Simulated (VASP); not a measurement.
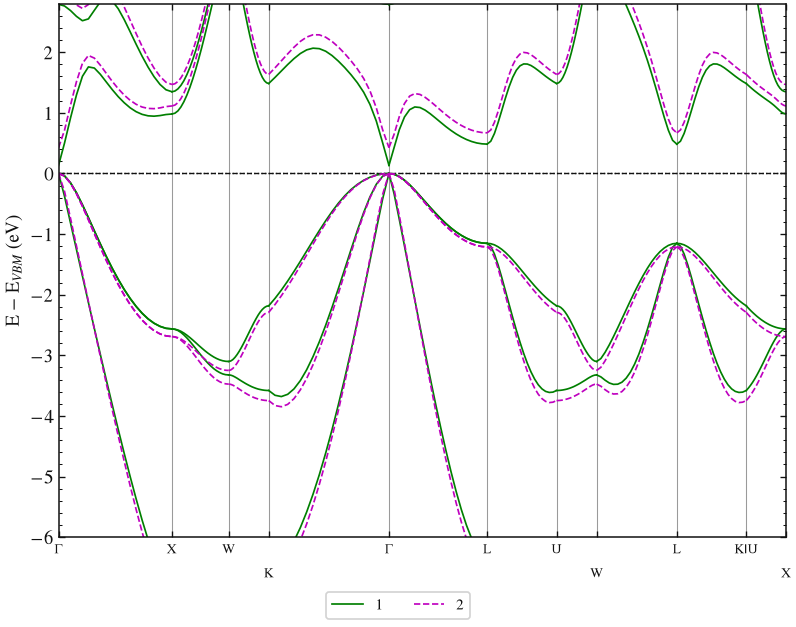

Band structures of zincblende GaSb, space group F-43m (No. 216), 2 atoms in the primitive cell (cubic a = 6.118 Å), by two methods on the same cell. Each is counted from its own valence-band top.

### Which curve is which? The methods: RPBE, rSCAN.

1 is RPBE; 2 is rSCAN. RPBE gives a gap of 0.13 eV along the path and rSCAN gives a gap of 0.42 eV along the path.

Settings. RPBE: VASP PAW PBE potentials, release 64 (Sb, Ga_d), no spin polarisation, no spin-orbit coupling, 8×8×8 k mesh, 520 eV cutoff, Fermi-Dirac smearing of 0.05 eV (VASP 6.6.1). rSCAN: VASP PAW PBE potentials, release 64 (Sb, Ga_d), no spin polarisation, no spin-orbit coupling, 8×8×8 k mesh, 520 eV cutoff, Fermi-Dirac smearing of 0.05 eV (VASP 6.6.1).

The cell is at 4 GPa in RPBE and 1 GPa in rSCAN. The PAW data sets were made with another functional. LDA, GGA and most meta-GGA functionals understate gaps. Spin-orbit coupling is left out, which matters for Sb.

Wall time of the runs with 2 atoms in the input: RPBE band structure, 27 s on one MPI rank of Intel Xeon 6975P-C (Granite Rapids); rSCAN band structure, 2.2 min on one MPI rank of Intel Xeon Platinum 8488C (Sapphire Rapids). This isn't a like-for-like benchmark. The hosts were shared, so the times are rough.
